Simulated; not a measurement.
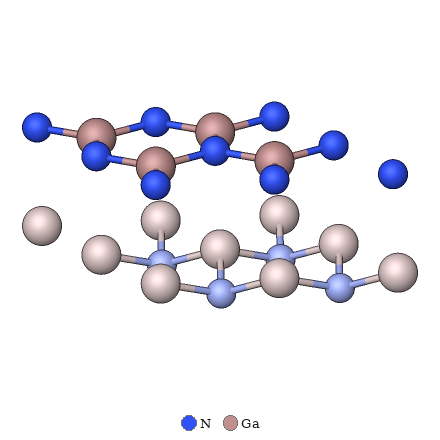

The system is Au on a GaN(111) slab cut from the F-43m phase, its upper half relaxed before the scan (16 atoms of substrate and one adsorbate in a 2 × 2 cell); the picture shows it without the atoms that are moved over the map. Au is moved over the surface cell at a fixed height above a rigid substrate; the origin of the map has the adsorbate above N9; the height is held at 3.30 Å. Places are given modulo a cell vector. The map is drawn in real space over the plane of the surface. Grid: 6 × 6 points; 10 points were computed and 26 follow by symmetry. Places are given in fractions of the 1 × 1 surface cell. Energies: meV, counted from the lowest grid point. At a fixed height the lowest place need not be the adsorption site. Method: DFT PBE+D3(BJ), scalar-relativistic, plane waves, PAW. Settings: cutoff 420 eV, k-mesh 6×6×1, gaussian smearing 0.05 eV, spin-polarised.

Range: position of Au17 along the first surface vector from 0.000 to 0.833; position of Au17 along the second surface vector from 0.000 to 0.833.

Predict the map.

The lowest grid point is at the top site over a surface Ga atom, (2/6, 4/6) of the cell vectors. The highest grid point, the top site over a surface N atom, (0/6, 0/6) of the cell vectors, lies 55.6 meV above the lowest. On the interpolated surface the easiest way out of the lowest well to its copy in the next cell or period passes a barrier of about 43 meV. At the lowest point the adsorbate has 1 Ga at 3.37 Å as nearest neighbours, at the highest 1 N at 3.30 Å.

```
second ↓, first →   0/6   1/6   2/6   3/6   4/6   5/6
              5/6  48.3  29.7  11.2  11.2  29.7  48.3
              4/6  33.6  11.2   0.0  11.2  33.6  44.8
              3/6  26.1  11.2  11.2  26.1  41.1  41.1
              2/6  33.6  29.7  33.6  41.1  44.7  41.1
              1/6  48.3  48.3  44.8  41.1  41.1  44.8
              0/6  55.6  48.3  33.6  26.1  33.6  48.3
```

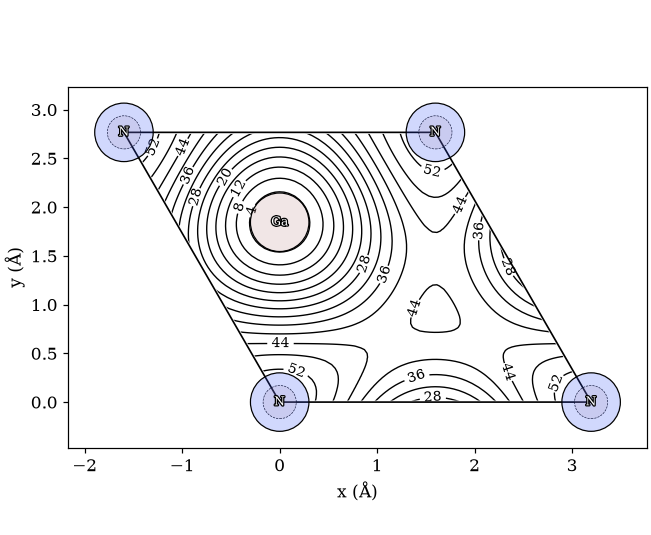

Drawn: contour lines labelled in meV, labelled circles for the atoms of the top layer and small ones for the second layer, the outline of one cell of the plane. Between grid points the surface is interpolated.

The whole map (10 points run) took 39 min on 4 threads of Arm Neoverse N1 (shared host).

PAW datasets: the set soft_1.
